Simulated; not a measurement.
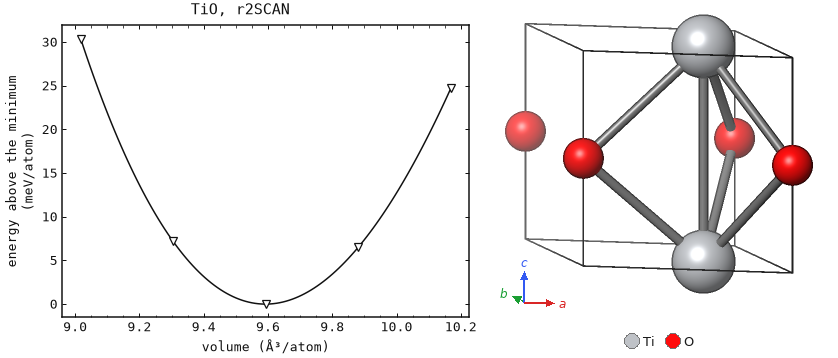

The plot gives the computed energy above the minimum against volume for TiO, space group P-6m2 (No. 187). The conventional cell is drawn beside the plot.

Structure:
```cif
data_structure
_symmetry_space_group_name_H-M 'P 1'
_symmetry_Int_Tables_number 1
_cell_length_a 2.8036
_cell_length_b 2.8036
_cell_length_c 2.8186
_cell_angle_alpha 90.000
_cell_angle_beta 90.000
_cell_angle_gamma 120.000
_cell_volume 19.19
loop_
_atom_site_label
_atom_site_type_symbol
_atom_site_fract_x
_atom_site_fract_y
_atom_site_fract_z
_atom_site_occupancy
Ti1 Ti 0.66667 0.33333 0.00000 1
O1 O 0.00000 0.00000 0.50000 1
```

Calculation: third-order Birch-Murnaghan fit to density functional energies at scaled volumes of the given relaxed cell, shape and atoms relaxed at each volume; energies count from the fitted minimum; plane waves with PAW datasets, Γ-centred k mesh. Level: r2SCAN, no spin polarisation.

| setting | value |
| --- | --- |
| wave cutoff | 500 eV |
| k mesh | 18×18×14 |
| occupations | Gaussian |
| smearing width | 0.1 eV |

From this curve and the settings, what does the calculation give for the pressure at the same points?

The pressure falls from 17.87 GPa at volume 9.017 Å³/atom to −13.03 GPa at 10.169 Å³/atom, and changes sign near 9.59 Å³/atom.

| volume (Å³/atom) | pressure (GPa) |
| --- | --- |
| 9.017 | 17.87 |
| 9.305 | 8.21 |
| 9.593 | −0.02 |
| 9.881 | −7.05 |
| 10.169 | −13.03 |

Caveats: no spin polarisation, a magnetic state may lie lower.

Wall-clock times with 2 atoms in the input, where recorded: r2SCAN fixed-volume relaxation (4 runs), 92 s to 1.7 min each; r2SCAN cell relaxation, 1.9 min. They ran on one thread of Intel Xeon at 2.5 GHz (Skylake/Cascade Lake). Launch command: `dft run input.yaml --threads 1 --pin off --max-ram 2560MiB --backend cpu --events-out ev --progress --plain --runs-dir out`. This isn't a like-for-like benchmark. The hosts were shared, so the times are rough. The program was a development build.
